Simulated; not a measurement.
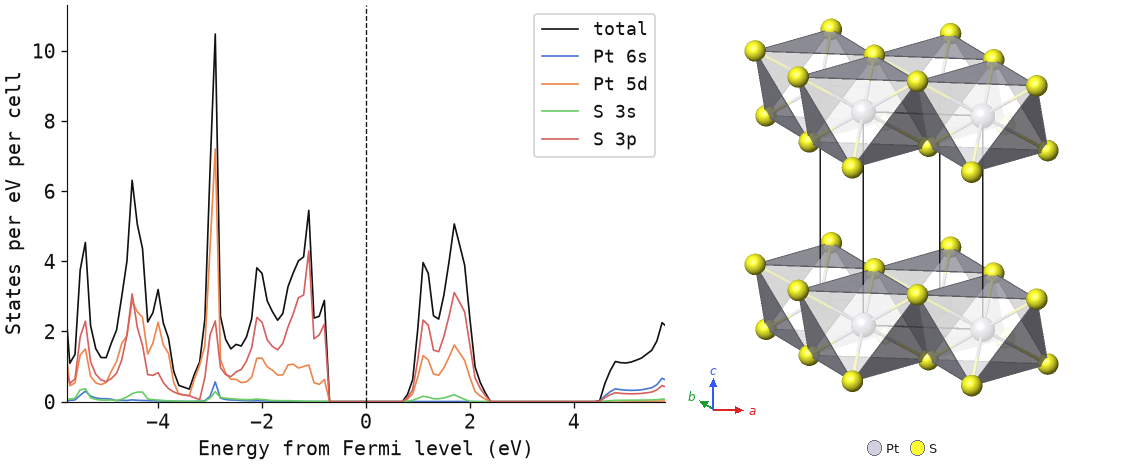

Density of states of PtS$_{2}$, space group P-3m1 (No. 164), 3 atoms in the cell, beside the structure. Method: DFT PBE, scalar-relativistic, plane waves, PAW, no spin polarisation, 12×12×4 k mesh, 420 eV cutoff, Gaussian smearing of 0.02 eV. Energies are counted from the Fermi level. The partial curves are projected on Löwdin-orthogonalised atomic shells.

There is a gap; over the k points computed it is 1.49 eV. By projected weight, the top eV of the valence band is S 3p (75 %) and Pt 5d (25 %); the bottom eV of the conduction band is S 3p (60 %) and Pt 5d (35 %). The tallest peak in the window is at −2.9 eV; by projected weight it is Pt 5d (65 %) and S 3p (30 %).

Spin-orbit coupling is left out, which matters for Pt.

Timing: the PBE single point behind this (3 atoms in its input) took 38 s of wall time on one thread of Arm Neoverse V2, with a peak memory of 0.43 GiB. The host was shared, and the program was a development build.
